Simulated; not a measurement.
Consider TiSi2.

```yaml
crystal:
  lattice:
    - [3.09741, 0.00000, 0.00000]
    - [0.00000, 3.57731, 0.00000]
    - [0.00000, 0.00000, 7.47908]
  atoms:
    - { symbol: Ti, position: [0.00000, 0.00000, 0.00000] }
    - { symbol: Ti, position: [0.50000, 0.50000, 0.50000] }
    - { symbol: Si, position: [0.00000, 0.00000, 0.33038] }
    - { symbol: Si, position: [0.50000, 0.50000, 0.83038] }
    - { symbol: Si, position: [0.00000, 0.00000, 0.66962] }
    - { symbol: Si, position: [0.50000, 0.50000, 0.16962] }
```

Space group Immm; a cell that goes back to a database of computed crystals (as listed there, or changed since), not necessarily the ambient phase; not relaxed (largest force 0.7 eV/Å); computed pressure about 5 GPa in this cell; computed without spin polarisation.

Method: DFT PBEsol, scalar-relativistic, plane waves, PAW.

What can the converged valence pseudo-density and electron localisation function tell about the bonding?

Ti–Si (2.47 Å): the density is about 0.41 e/Å³ at the midpoint; the ELF peaks at about 0.80 in the valence shell of Si, 0.9 Å from its nucleus, and is about 0.50 at the midpoint.
Si–Si (2.54 Å): ρ is about 0.36 e/Å³ halfway; the ELF peaks at about 0.65 between the atoms.

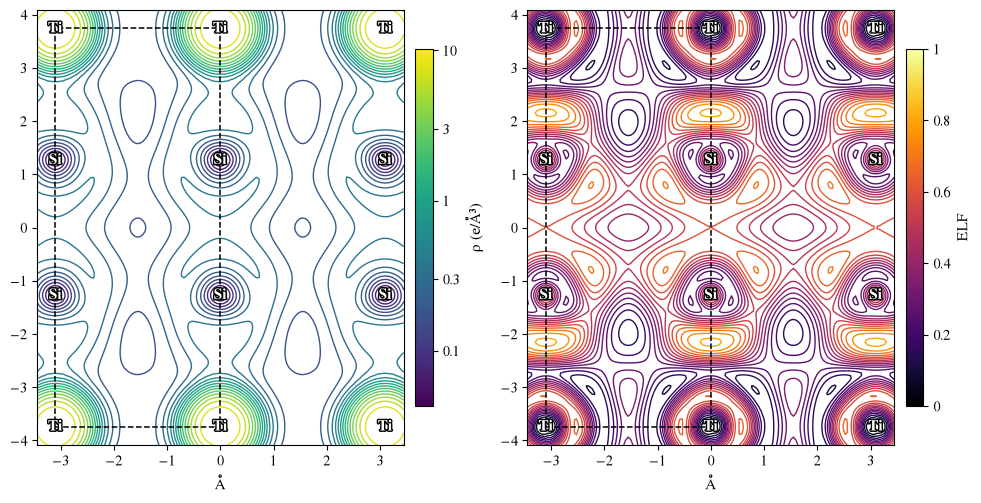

Computed valence pseudo-density and electron localisation function on the (010) plane of the conventional cell, in this order. 

Core electrons are frozen (PAW), and the valence fields are smoothed inside the atomic spheres.

The PBEsol single point behind this (3 atoms in its input) took 1.7 min of wall time on one thread of Arm Neoverse V1, with a peak memory of 1.2 GiB. Launch command: `dft run input.yaml --threads 1 --pin off --max-ram 2560MiB --backend cpu --events-out ev --progress --plain --runs-dir out`. The host was shared, and the program was a development build.
